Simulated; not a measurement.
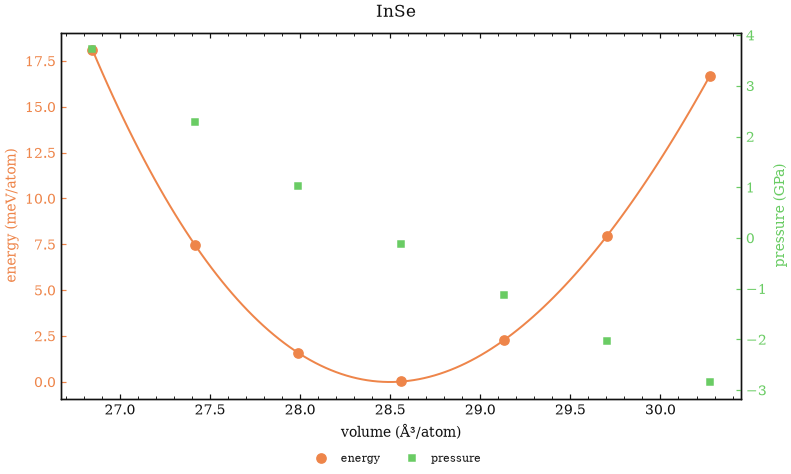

Figure. Energy and pressure against volume for InSe, space group C2/m (No. 12).

A third-order Birch–Murnaghan fit gives V0 = 28.50 Å³/atom, B0 = 54.2 GPa and B′ = 4.7. The energy is 18.12 meV/atom at volume 26.85 Å³/atom and 16.66 meV/atom at 30.27 Å³/atom; the lowest computed point is at volume 28.56 Å³/atom (0.02 meV/atom), in a single well. The pressure falls from 3.72 GPa at volume 26.85 Å³/atom to −2.84 GPa at 30.27 Å³/atom, and changes sign near 28.50 Å³/atom.

Computed with an electronic-structure code: plane-wave DFT, no spin polarisation; energies at scaled volumes of the given cell, shape and fractions fixed, counted from the fit's minimum, third-order Birch-Murnaghan fit. Level: r2SCAN.

k mesh 7×7×6; occupations Fermi–Dirac; smearing width 0.05 eV; potentials built-in PAW; wave cutoff 500 eV; density cutoff 2000 eV.

Cell as given: a = 6.178 Å, b = 6.178 Å, c = 5.073 Å, α = 108.68°, β = 108.68°, γ = 38.85°; 4 atoms.

Limits of the calculation: the atomic fractions, and in a volume scan the shape, are frozen while scaling, which makes layered, chain and framework solids too stiff.

Timing: a run of the r2SCAN equation of state behind this (4 atoms in its input) took 77 s on 2 threads of Intel Xeon 6975P-C (Granite Rapids). The host was shared with other jobs. The program was a development build.
